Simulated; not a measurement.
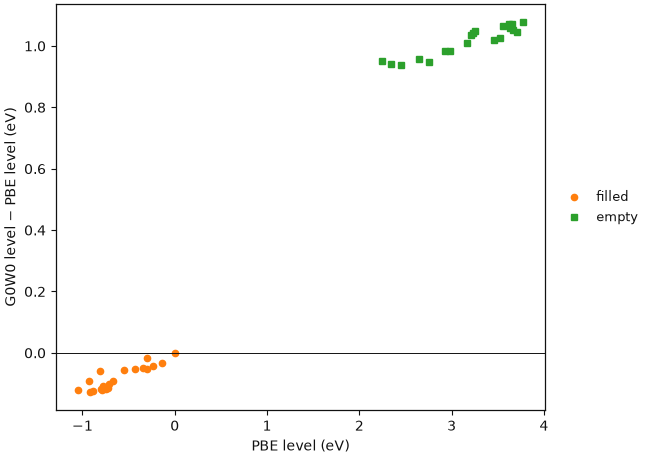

Change of each level from PBE to G0W0 against its PBE energy, both sets counted from their own valence top.

System: PbI2, space group R-3m (No. 166), 3 atoms in the primitive cell, relaxed with r2SCAN+rVV10; a = 4.564 Å, c = 21.236 Å (hexagonal axes). Starting point: PBE, built-in PAW set, no spin polarisation, no spin-orbit coupling, 4×4×4 k mesh, 420 eV cutoff, fixed occupations. Many-body step: G0W0 with empty bands 381, screening cutoff 120 eV and frequency treatment contour deformation.

What does G0W0 do to the gap?

Answer. Over the k points that were corrected, the smallest gap goes from 2.24 eV in PBE (direct at Z) to 3.19 eV in G0W0 (direct at Z), a change of +0.95 eV (+42 %).

What are the quasiparticle weights at the band edges?

Answer. The quasiparticle weight (renormalisation factor) lies between 0.75 and 0.80 for the top filled and first empty levels.

Is the correction a rigid shift of the empty levels?

Answer. Counted from the valence top, the lowest empty level moves by +0.95 eV at Z, +0.94 eV at Γ and +0.94 eV at F; over the 10 points that were corrected the shifts run from +0.94 to +1.03 eV: a spread of 0.09 eV on a mean of 0.98 eV, so one scissor shift describes this level well. The top filled level also moves against the valence top, by −0.10 eV at F.

| k point | PBE direct gap (eV) | G0W0 direct gap (eV) |
| --- | --- | --- |
| Z | 2.24 | 3.19 |
| Γ | 3.26 | 4.25 |
| F | 3.46 | 4.51 |

Spin-orbit coupling is left out, which matters for Pb and I. The k mesh is thin for GW. Bands, cutoffs and mesh are finite, so these values aren't at the basis limit.

The run behind this (3 atoms in its input) took 3.9 min (wall time) on 2 threads (processor not recorded). Command: `dft run input.yaml --threads 2 --pin off --max-ram 2211MiB --backend cpu --events-out ev --progress --plain --runs-dir out`. The program was a development build.
